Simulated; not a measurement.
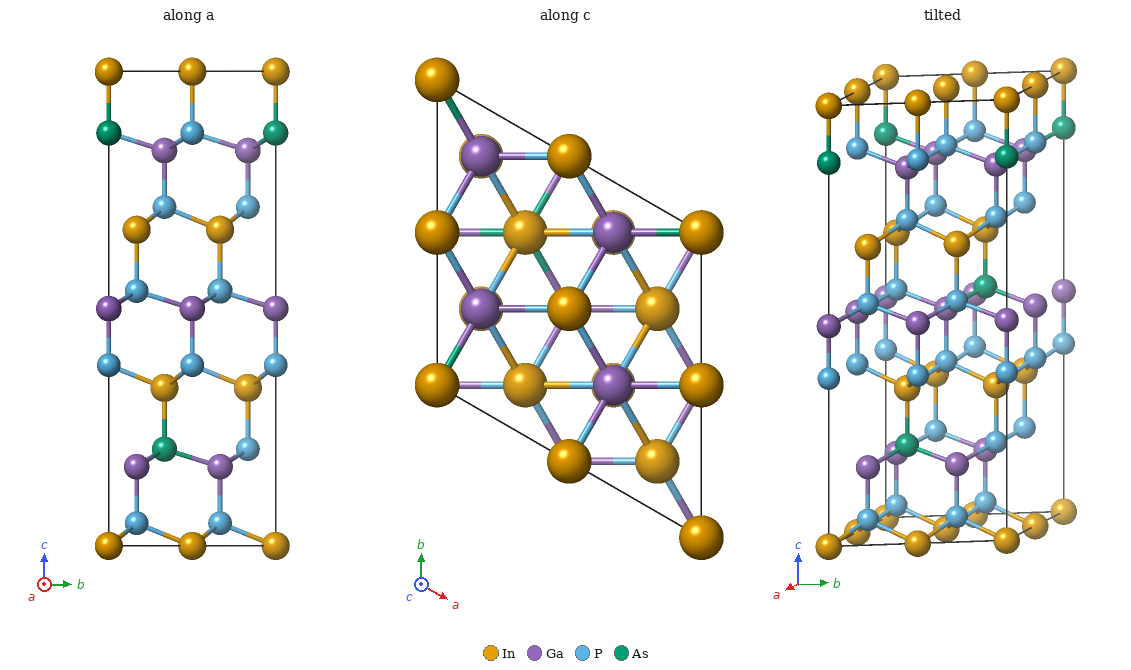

We look at a ball-and-stick model of the crystal along the a axis, along the c axis and slightly off an axis. The lines enclose the conventional unit cell; boundary atoms appear with their images.

The cell is given by a = 8.065 Å, b = 8.065 Å, c = 19.853 Å, α = 90.00°, β = 90.00°, γ = 120.00°.

The composition is In$_{4}$Ga$_{4}$AsP$_{7}$.

Identify the Bravais lattice.

Answer. Rhombohedral (trigonal R) lattice; the crystal system is trigonal.

What is As bonded to?

Answer. Each As has three Ga and one In in a tetrahedral arrangement (about 2.4 Å to Ga, 2.6 Å to In).

Does the bonding give isolated units, chains, sheets or a framework?

Answer. The bonds build a three-dimensional framework.

Its origin is a structure listed in the Materials Project, with elements exchanged, so it need not be a known form of the compound. Earlier steps of the study, as a rule a relaxation of our own, may have changed the cell and positions, so they can lie some per cent off the listed ones. It was set up as input for a calculation with the program.

Time and hardware: the r2SCAN cell relaxation behind this (16 atoms in its input) was stopped at its time limit after 3.1 min of wall time on 2 threads of Arm Neoverse V2, with a peak memory of 2 GiB. The host was shared, and the program was a development build.
